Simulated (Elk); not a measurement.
Cell and atoms:

```cif
data_structure
_symmetry_space_group_name_H-M 'P 1'
_symmetry_Int_Tables_number 1
_cell_length_a 5.7320
_cell_length_b 5.7320
_cell_length_c 5.7320
_cell_angle_alpha 90.000
_cell_angle_beta 90.000
_cell_angle_gamma 90.000
_cell_volume 188.33
loop_
_atom_site_label
_atom_site_type_symbol
_atom_site_fract_x
_atom_site_fract_y
_atom_site_fract_z
_atom_site_occupancy
Er1 Er 0.00000 0.00000 0.00000 1
As1 As 0.50000 0.00000 0.00000 1
Er2 Er 0.00000 0.50000 0.50000 1
As2 As 0.50000 0.50000 0.50000 1
Er3 Er 0.50000 0.00000 0.50000 1
As3 As 0.00000 0.00000 0.50000 1
Er4 Er 0.50000 0.50000 0.00000 1
As4 As 0.00000 0.50000 0.00000 1
```

> Say what kind of structure these coordinates give.

Formula: ErAs. The structure has Fm-3m (No. 225) symmetry and a face-centred cubic lattice. Its structure type: rock salt (NaCl type). Atoms per cell: 8 (4 Er, 4 As). Each Er atom is coordinated by six As in an octahedral arrangement at 2.87 Å. Each As atom has six Er in an octahedral arrangement at 2.87 Å around it. The bonds build a three-dimensional framework.

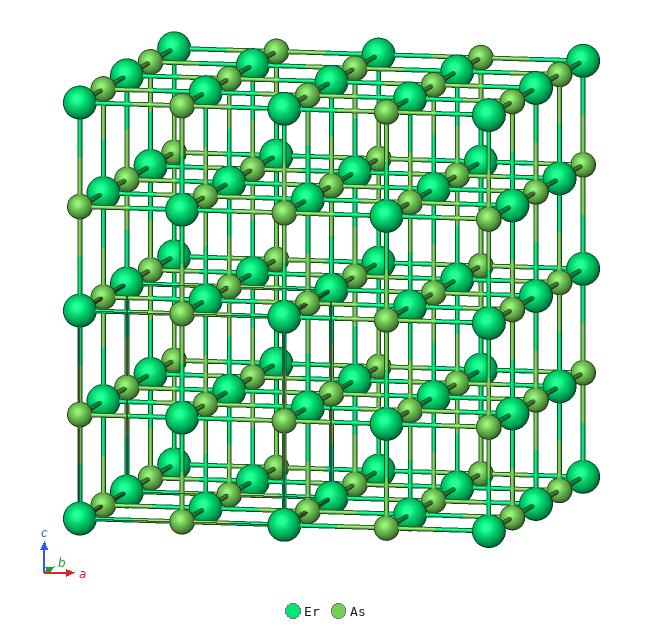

The crystal in a ball-and-stick representation, seen slightly off an axis. A block of 2×2×2 cells is shown, with one conventional unit cell in solid outline.

It goes back to a structure as deposited in the Crystallography Open Database. Earlier steps of the study may have refined or changed the cell and positions. Elk was used for an electronic-structure calculation on it.

Timing: the Elk run behind this (2 atoms in its input) took 2.1 min on one thread (processor not recorded).
